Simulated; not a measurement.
# Calculations on Al

Part 1: Relaxation

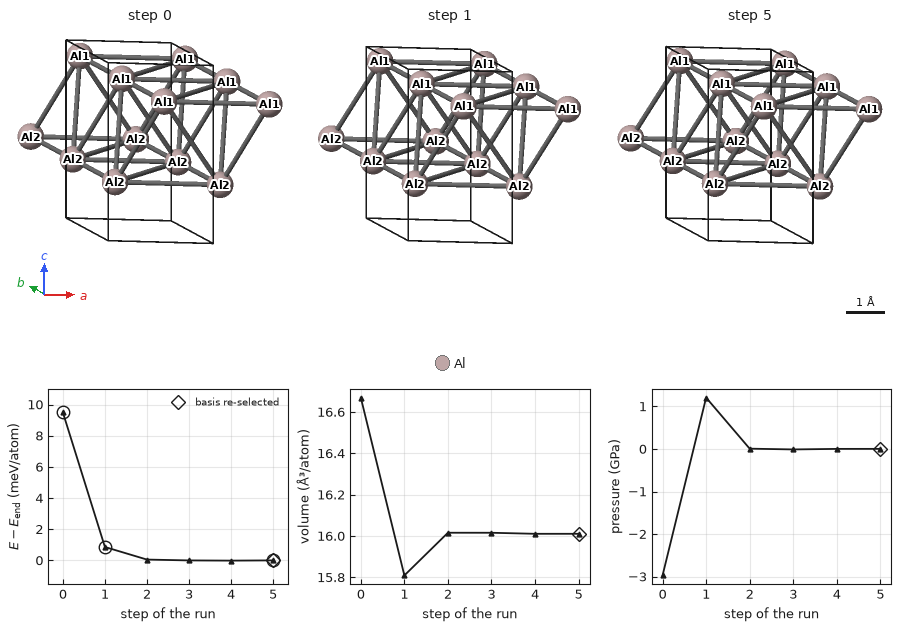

Frames of a relaxation of a crystal of Al (set up in P6_3/mmc), marked on the history of the run. The picture is a ball-and-stick view of the cell of the calculation, repeated 2 × 3 × 1 with one cell outlined, seen slightly off an axis.

Method: DFT r2SCAN, scalar-relativistic, plane waves, PAW. Settings: plane-wave cutoff 500 eV; k-point mesh 18 × 18 × 10; occupations gaussian; smearing width 0.1 eV; no spin polarisation; cell and atoms relaxed; force threshold 0.005 eV/Å; at most 80 steps.

Q: Describe the path.

A: No atom moves by more than 0.005 Å relative to the cell. Cell: a = b 2.812 → 2.808 Å (−0.2 %), c 4.867 → 4.689 Å (−3.7 %). Volume −4.0 %. Near-neighbour distances that change, for instance: Al1–Al2 2.925 → 2.850 Å, Al1–Al1 2.812 → 2.808 Å. The space group stays P6_3/mmc (No. 194). The energy falls by 9.5 meV per atom in 4 accepted moves (5 points after the start). All forces vanish by symmetry, so only the cell relaxes. Pressure: −2.97 GPa at the start and 0.00 GPa at the end. The SCF was repeated once at an unchanged geometry on a basis and grid sized afresh for the cell, which shifted the energy by less than 0.05 meV per atom at most. Cost: 40 s on 1 thread of Intel(R) Xeon(R) Processor @ 2.70GHz, with other jobs on the host, peak memory 0.49 GiB. Energy changes below include the shifts from bases selected anew. From step 0 to 1: volume −5.2 %, energy −8.6 meV per atom. From step 1 to 5: volume +1.3 %, energy −0.9 meV per atom.

Part 2: Scan

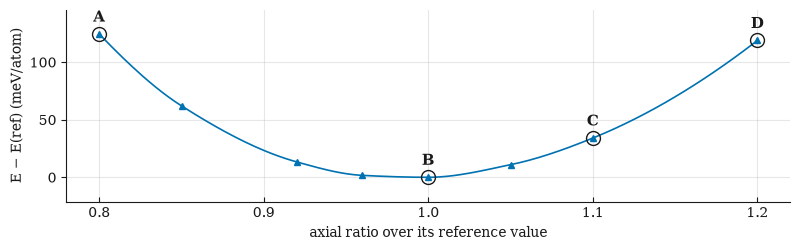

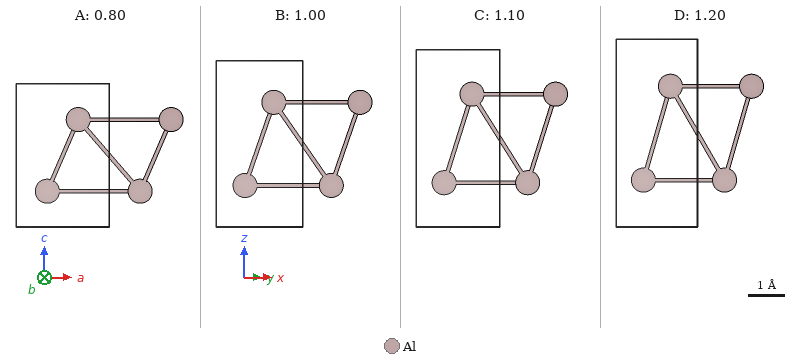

A scan of solid Al (P6_3/mmc): the ratio of the cell's length along z to its lengths across, counted as 1 for the reference, is changed at fixed volume (a c/a path), with the atoms kept at their fractional coordinates. x, y and z are the Cartesian axes of the input. The lettered frames are marked on the plot. Style: ball-and-stick. Shown: the cell of the calculation, repeated 2 × 2 × 1 with one cell outlined, along the b axis.

Theory: DFT r2SCAN, scalar-relativistic, plane waves, PAW. Set-up: plane-wave cutoff 500 eV; k-point mesh 30 × 30 × 14; occupations gaussian; smearing width 0.15 eV; no spin polarisation. Energies (free energies at the smearing named) are counted from the relaxed crystal.

### Describe the profile.

Of the computed points the lowest is at the relative ratio 1.00, 0.0 meV/atom. The distortion keeps the space group P6_3/mmc. At the relative ratio 0.80 the cell of the drawing goes a 2.808 → 3.025 Å, b 2.808 → 3.025 Å, c 4.689 → 4.041 Å.

Part 3: Scan

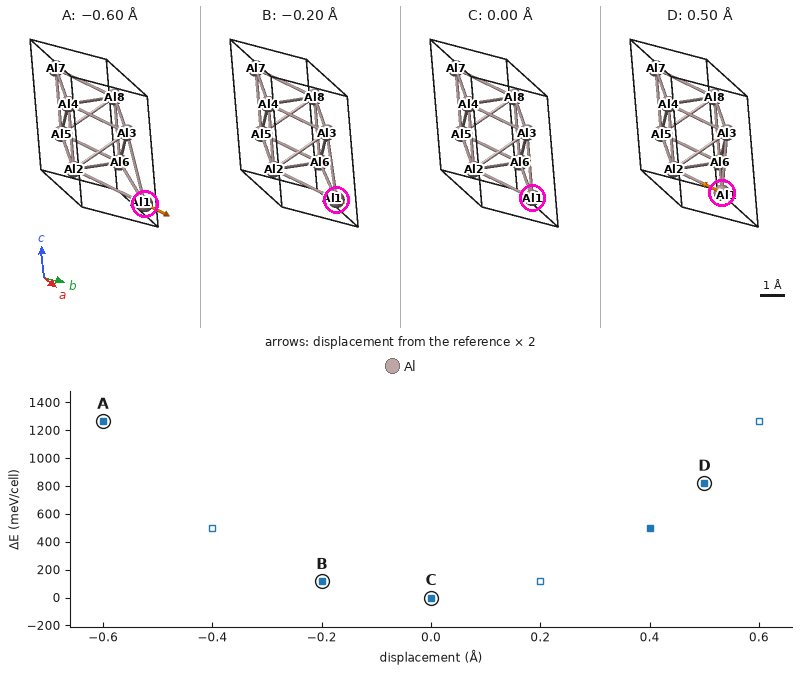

A scan of a crystal of Al (P6_3/mmc): Al1 (one in each cell of 8 atoms) is moved towards the nearest copy of atom 2 (Al) at 2.808 Å, all else fixed. The lettered frames are marked on the plot. Hollow markers are points alike by symmetry, not computed again. Style: ball-and-stick. Shown: the cell of the calculation, slightly off an axis. The ringed atoms are those of the scanned coordinate. Orange arrows: displacements from the reference.

Computed with DFT r2SCAN, scalar-relativistic, plane waves, PAW. Settings: plane-wave cutoff 500 eV; k-point mesh 14 × 14 × 14; occupations gaussian; smearing width 0.15 eV; no spin polarisation. Energies (free energies at the smearing named) are counted from the relaxed crystal.

Question: Read off the main features of the energy profile.

Answer: The lowest computed point lies at the displacement 0.00 Å (0 meV/cell). At the ends of the scan the energy is 1265 meV/cell (−0.60 Å) and 1265 meV/cell (0.60 Å). The well is symmetric. At the highest point the shortest interatomic distance is 2.21 Å, against 2.81 Å in the reference. The distortion takes the space group from P6_3/mmc to Cm.
